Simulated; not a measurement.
**PtSe2: geometry relaxation (part 2 of 2)**

PtSe2 (slab, 3 atoms in the cell); DFT PBE+D3(BJ), scalar-relativistic, plane waves, PAW, no spin polarisation; cutoff 420 eV, 9×9×1 k-mesh, Gaussian smearing of 0.02 eV. The structure derives from an entry of the Crystallography Open Database.

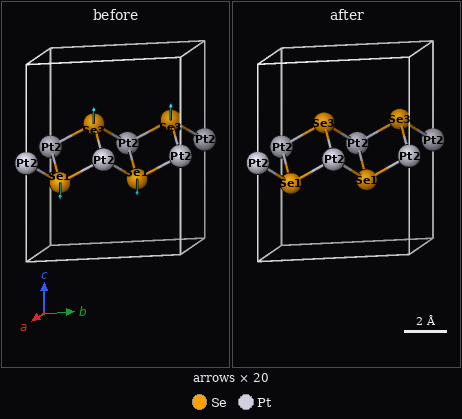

Fig. 1: Before (left) and after (right) the relaxation, at one scale (ball-and-stick view of the 1 × 2 repeat of the cell, with the vacuum cut short, seen slightly off an axis). The teal arrows give the displacements (without the part carried along by the change of the cell), magnified 20 times. The largest moves relative to the cell, 0.044 Å, are those of Se1 and Se3. Pt stays in place. In the plane the drawn cell goes a 3.771 → 3.707 Å (−1.7 %), b 7.543 → 7.414 Å (−1.7 %). Distances before and after: Pt2–Se3 2.526 → 2.517 Å. The energy falls by 7.3 meV per atom in 3 geometry steps. Largest force component: 0.097 eV/Å at the start, 0.00074 eV/Å at the end. A last SCF at the same geometry on a re-selected plane-wave basis shifts the energy by +0.1 meV per atom. (Atoms are counted from 1 in the order of the input.)

```
basis re-selected at this cell: Δ(F+E_penalty+E_count) = +4.400e-4 eV, ΔP = +0.001 N/m vs the last step (what re-selecting the basis moved, of the pressure what is left beyond the Pulay correction that the steps carried, after the strain that the cell walked since its last selection, with what the two solves' SCF thresholds leave and, on support functions, any second-order correction that the steps lacked; it is no measure of the basis error at this ecutwfc). The dense FFT grid was sized anew with the basis: this SCF ran on 25×25×216 points, the steps before it on 27×27×216, so part of this shift can come from that change (see relax.cell in the input reference). This SCF's stress stands 3.77e-3 N/m from its target on what of the cell is left free (relax.cell.stress_2d_tol is 2.00e-2 N/m) and its largest allowed force component is 7.41e-4 eV/Å (relax.f_tol is 5.00e-3 eV/Å): within both
SCF converged after 7 iterations
Free energy (F): -23463.246135 eV
Harris-Foulkes:  -23463.246135 eV  (|F-HF|=5.46e-11)
Internal energy: -23463.246135 eV  (E = F + TS)
E sigma→0 (E₀):  -23463.246135 eV
Fermi energy:    -4.971557 eV
--- Per-component energies (eV) ---
  E_band       = -1846.807757
  E_kinetic    = 873.331698
  E_local      = -129193.899576  (includes V_loc(G=0)·N_el)
  E_nonlocal   = -990.960494
  E_hartree    = 63908.157041
  E_xc         = -469.804517
  E_vxc        = -498.644960  (∫ρ·V_xc dr)
  E_paw        = -13277.690804  (= ΣΔE_a)
  E_vpaw       = 147.052341  (= ΣTr[D̂ρ^β])
  E_aug_tail   = -0.000978  (compensation charges beyond the density's cutoff)
  E_ewald      = 55688.517150
  E_disp       = -0.895656  (pairwise vdW)
  E_smearing   = -0.000000  (= −TS)
  E_closure    = -0.000000  (closes the sum)
  Σ components = -23463.246135   (vs F -23463.246135, Δ=0.00e0)
--- Forces (eV/Å), atoms counted from 1 ---
  atom   1  Se     0.00000000     0.00000000     0.00074079
  atom   2  Pt     0.00000000     0.00000000     0.00000000
  atom   3  Se     0.00000000    -0.00000000    -0.00074079
  max |Σ_I F_I| component: 4.63e-18 eV/Å
--- 2D stress c σ (N/m, compression-positive) ---
       -0.003767      -0.000000      -0.000000
       -0.000000      -0.003767       0.000000
       -0.000000       0.000000      -0.000000
  P = ½ c Tr σ = -0.0038 N/m
--- Band table (eV; the first three rows and the last of 12) ---
  k-point 0: bands = ["-104.1168", "-58.3388", "-58.3388", "-58.2916", "-53.0270", "-53.0270", "-53.0253", "-53.0253", "-52.9942", "-52.9942", "-52.9914", "-52.9914", "-52.9802", "-52.9798", "-19.6966", "-17.9321", "-10.8077", "-10.7424", "-10.7424", "-8.5276", "-8.5276", "-6.9558", "-6.3265", "-5.6525", "-5.6525", "-2.6884", "-2.6884", "-1.1462 (-1.1463°)", "-0.4448", "-0.0663"]
  k-point 1: bands = ["-104.1168", "-58.3400", "-58.3392", "-58.2915", "-53.0268", "-53.0268", "-53.0255", "-53.0253", "-52.9940", "-52.9939", "-52.9917", "-52.9914", "-52.9801", "-52.9797", "-19.5637", "-17.9385", "-10.7719", "-10.6713", "-10.6644", "-8.7236", "-8.6183", "-7.3470", "-6.1080", "-5.7515", "-5.6559", "-3.4745", "-2.8731", "-0.7215 (-0.7216°)", "-0.2436", "0.4633"]
  k-point 2: bands = ["-104.1167", "-58.3432", "-58.3400", "-58.2913", "-53.0266", "-53.0264", "-53.0260", "-53.0253", "-52.9937", "-52.9933", "-52.9924", "-52.9916", "-52.9800", "-52.9797", "-19.1964", "-17.9582", "-10.7873", "-10.4836", "-10.3324", "-9.4206", "-8.7401", "-7.8430", "-6.0819", "-5.9024", "-5.8790", "-4.2903", "-3.0898", "-0.0178 (-0.0181°)", "0.1402", "0.4300"]
  k-point 11: bands = ["-104.1166", "-58.3464", "-58.3464", "-58.2908", "-53.0265", "-53.0261", "-53.0261", "-53.0250", "-52.9944", "-52.9925", "-52.9925", "-52.9917", "-52.9796", "-52.9796", "-18.0322", "-18.0322", "-10.9323", "-10.5594", "-10.5594", "-9.1281", "-9.1281", "-8.1852", "-7.9610", "-6.6339", "-6.6339", "-3.8762", "-3.8762", "0.3942", "2.4583", "2.4583"]
  ° read free of the cell's end (the report's vacuum.weakly_bound_levels)
--- Relaxed structure (4 steps of the walk, 4 accepted, 1 SCFs on fresh bases) ---
  F+E_penalty+E_count = -23463.24613539 eV   max|allowed force component| = 7.408e-4 eV/Å   (the final SCF, on the basis selected at the relaxed cell)
  cell:  # Å, volume = 370.3508 Å³
    - [3.7069017834248204, 0.0, -1.8538029454825363e-80]
    - [-1.8534508917124102, 3.210271113779736, 2.334169812390547e-80]
    - [-1.5297304790535668e-79, 1.3409038490838798e-79, 31.1215005317]
  atoms:
    - { symbol: Se, position: [0.6666666666666666, 0.3333333333333333, 0.4574342085981931] }
    - { symbol: Pt, position: [-4.9385268207526665e-36, 6.347020244596602e-36, 0.5] }
    - { symbol: Se, position: [0.3333333333333333, 0.6666666666666666, 0.5425657914018069] }
```

Trajectory as extended XYZ (Å, eV, eV/Å), 5 frames, from step=1 to step=5
```
3
Lattice="3.7715 0.0000 0.0000 -1.8857 3.2662 0.0000 0.0000 0.0000 31.1215" Properties=species:S:1:pos:R:3:forces:R:3 step=1 energy=-23463.22463
Se    1.8857    1.0887   14.2804    0.0000   0.0000  -0.0974
Pt    0.0000    0.0000   15.5608    0.0000   0.0000   0.0000
Se    0.0000    2.1775   16.8411    0.0000   0.0000   0.0974
3
Lattice="3.7095 0.0000 0.0000 -1.8547 3.2125 0.0000 0.0000 0.0000 31.1215" Properties=species:S:1:pos:R:3:forces:R:3 step=2 energy=-23463.24304
Se    1.8547    1.0708   14.2202    0.0000   0.0000   0.1998
Pt    0.0000    0.0000   15.5608    0.0000   0.0000   0.0000
Se    0.0000    2.1417   16.9013    0.0000   0.0000  -0.1998
3
Lattice="3.7033 0.0000 0.0000 -1.8517 3.2072 0.0000 0.0000 0.0000 31.1215" Properties=species:S:1:pos:R:3:forces:R:3 step=3 energy=-23463.24639
Se    1.8517    1.0691   14.2376    0.0000   0.0000  -0.0412
Pt    0.0000    0.0000   15.5608    0.0000   0.0000   0.0000
Se    0.0000    2.1381   16.8839    0.0000   0.0000   0.0412
3
Lattice="3.7069 0.0000 0.0000 -1.8535 3.2103 0.0000 0.0000 0.0000 31.1215" Properties=species:S:1:pos:R:3:forces:R:3 step=4 energy=-23463.24658
Se    1.8535    1.0701   14.2360    0.0000   0.0000   0.0009
Pt    0.0000    0.0000   15.5608    0.0000   0.0000   0.0000
Se    0.0000    2.1402   16.8855    0.0000   0.0000  -0.0009
3
Lattice="3.7069 0.0000 0.0000 -1.8535 3.2103 0.0000 0.0000 0.0000 31.1215" Properties=species:S:1:pos:R:3:forces:R:3 step=5 energy=-23463.24614
Se    1.8535    1.0701   14.2360    0.0000   0.0000   0.0007
Pt    0.0000    0.0000   15.5608    0.0000   0.0000   0.0000
Se    0.0000    2.1402   16.8855    0.0000   0.0000  -0.0007
```

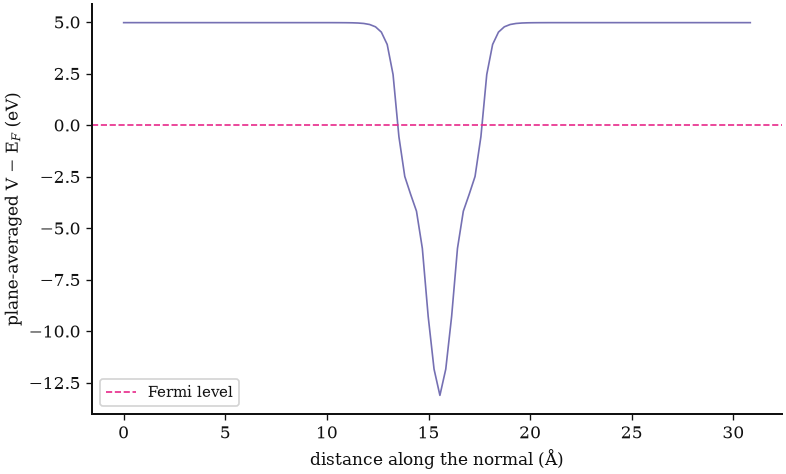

Fig. 2: Plane average of the electrostatic potential energy of an electron across the cell, from the Fermi level. The vacuum level lies 4.97 eV above the Fermi level.

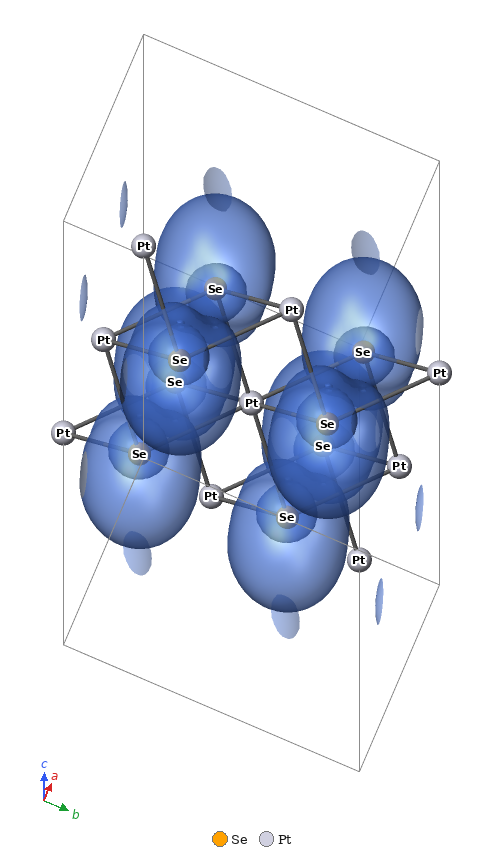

Fig. 3: Isosurface of the electron localisation function at 0.65 (blue), seen at an oblique angle. Only the valence region is drawn (cores and ρ < 0.01 e/Å³ removed). Sticks mark near contacts. Counts are for one cell; the picture repeats the cell along the surface. Along the contacts the grid gives the following. Pt–Se (2.52 Å): the ELF is about 0.50 at the midpoint. The fields are those of the smooth PAW valence density.

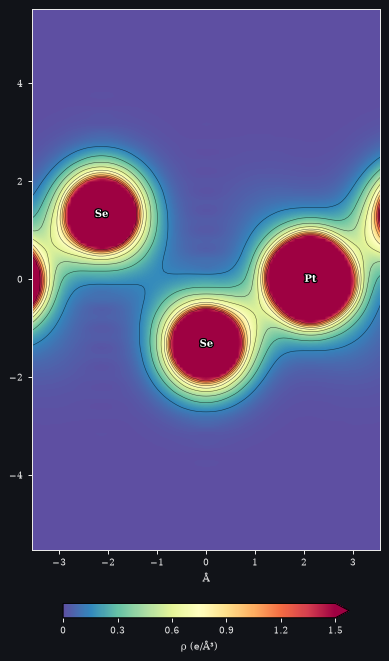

Fig. 4: Valence charge density (pseudo) on the (110) plane of the calculation cell, a cut from vacuum to vacuum. The section cuts through Se and Pt sites. Pt–Se (2.52 Å): ρ is about 0.58 e/Å³ halfway. The density dies away to nearly zero in the vacuum.

The run was set up as follows.

Input file
```yaml
crystal:
  lattice:
    - [3.7714571386, 0.0, 0.0]
    - [-1.8857285693, 3.2661776913, 0.0]
    - [0.0, 0.0, 31.1215005317]
  atoms:
    - { symbol: Se, position: [0.6666666667, 0.3333333333, 0.4588588239] }
    - { symbol: Pt, position: [0.0, 0.0, 0.5] }
    - { symbol: Se, position: [0.3333333333, 0.6666666667, 0.5411411761] }
  periodic: [true, true, false]
basis:
  ecutwfc: 420
kpoints:
  mp_grid: { grid: [9, 9, 1] }
hamiltonian:
  xc: pbe
  dispersion: d3bj
scf:
  occupations: { method: gaussian, width: 0.02 }
output:
  forces: true
  stress: true
  eigenvalues: true
  write_density: true
  write_potential: true
  elf: true
  volumetric_format: npy
relax:
  adjacent_minimum: "off"
  f_tol: 0.005
  max_steps: 80
  cell: { stress_2d_tol: 0.02 }
```

Command:
```bash
dft run input.yaml --threads 4 --pin off --max-ram 10240MiB --backend cpu --events-out ev --progress --plain --runs-dir out
```

Summary

```csv
quantity,value
outcome,converged
electrons treated,50
free energy,−23463.2461 eV
"vacuum level above the Fermi level, top face",4.97 eV
"vacuum level above the Fermi level, bottom face",4.97 eV
Fermi energy,−4.972 eV
gap on the k-point mesh,1.36 eV
final volume,370.35 Å³
vacuum level above the Fermi level (upper face),4.97 eV
largest force (length of the vector) at the end,0.001 eV/Å
hardware,"4 threads of Arm Neoverse V2, 24 GiB of memory available, shared host"
wall time,12 s (CPU time 44 s)
peak memory,0.75 GiB
```

Spin–orbit coupling is left out, which matters for Pt.
